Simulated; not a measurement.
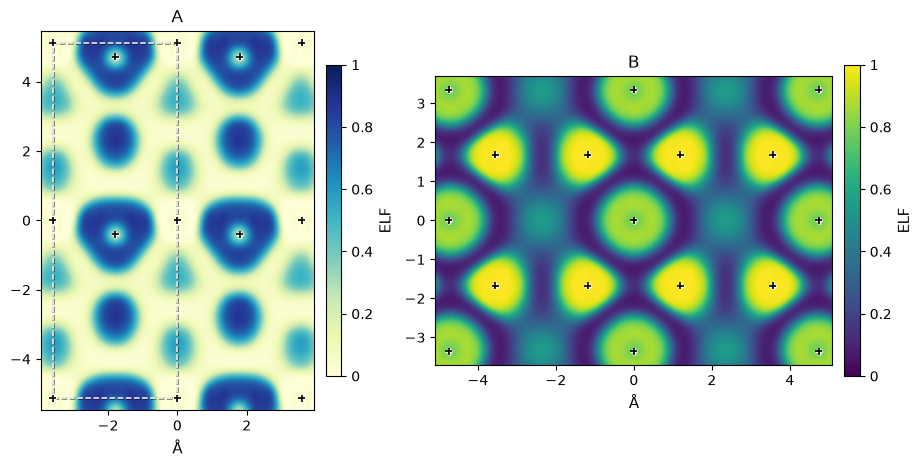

The electron localisation function of 2 systems, each on a plane through atoms (crosses mark nuclei in the plane).

These are results of an electronic-structure code, Kohn-Sham DFT of a periodic cell, r2SCAN, built-in PAW, not measurements.

System 1: AlO₂, the (110) plane of the conventional cell. Space group Cmcm; a cell that goes back to a database of computed crystals (as listed there, or changed since), not necessarily the ambient phase.

```yaml
crystal:
  lattice:
    - [2.90362, 0.00000, 0.00000]
    - [0.00000, 9.83149, 0.00000]
    - [0.00000, 0.00000, 3.59212]
  atoms:
    - { symbol: Al, position: [0.00000, 0.33773, 0.75000] }
    - { symbol: Al, position: [0.50000, 0.83773, 0.75000] }
    - { symbol: Al, position: [0.00000, 0.66227, 0.25000] }
    - { symbol: Al, position: [0.50000, 0.16227, 0.25000] }
    - { symbol: O, position: [0.00000, 0.97119, 0.75000] }
    - { symbol: O, position: [0.50000, 0.47119, 0.75000] }
    - { symbol: O, position: [0.00000, 0.02881, 0.25000] }
    - { symbol: O, position: [0.50000, 0.52881, 0.25000] }
    - { symbol: O, position: [0.00000, 0.70489, 0.75000] }
    - { symbol: O, position: [0.50000, 0.20489, 0.75000] }
    - { symbol: O, position: [0.00000, 0.29511, 0.25000] }
    - { symbol: O, position: [0.50000, 0.79511, 0.25000] }
```

System 2: LuH₂, the (101) plane of the conventional cell. Space group Fm-3m; computed pressure about 20 GPa in this cell.

```
CELL_PARAMETERS angstrom
4.74366 0.00000 0.00000
0.00000 4.74366 0.00000
0.00000 0.00000 4.74366
ATOMIC_POSITIONS crystal
Lu 0.00000 0.00000 0.00000
Lu 0.50000 0.50000 0.00000
Lu 0.50000 0.00000 0.50000
Lu 0.00000 0.50000 0.50000
H 0.75000 0.25000 0.25000
H 0.25000 0.75000 0.25000
H 0.25000 0.25000 0.75000
H 0.75000 0.75000 0.75000
H 0.25000 0.25000 0.25000
H 0.75000 0.75000 0.25000
H 0.75000 0.25000 0.75000
H 0.25000 0.75000 0.75000
```

Match each panel to its system.

Panel A is system 1, AlO₂: the plane holds Al and O. Al–O (1.84 Å): the ELF peaks at about 0.85 in the valence shell of O, 0.6 Å from its nucleus, and is about 0.85 at the midpoint. Panel B is system 2, LuH₂: the plane holds Lu and H. Lu–H (2.05 Å): the ELF climbs to about 1 towards the hydrogen.

Run times: of two timed runs behind this (r2SCAN cell relaxation; inputs of 3 to 6 atoms), the shorter took 9.7 s of wall time and the longer 1.8 min, on 2 threads of Arm Neoverse V2. Launch command: `dft run input.yaml --threads 2 --pin off --max-ram 5632MiB --backend cpu --events-out ev --progress --plain --runs-dir out`. The hosts were shared, so the times are rough. The program was a development build.
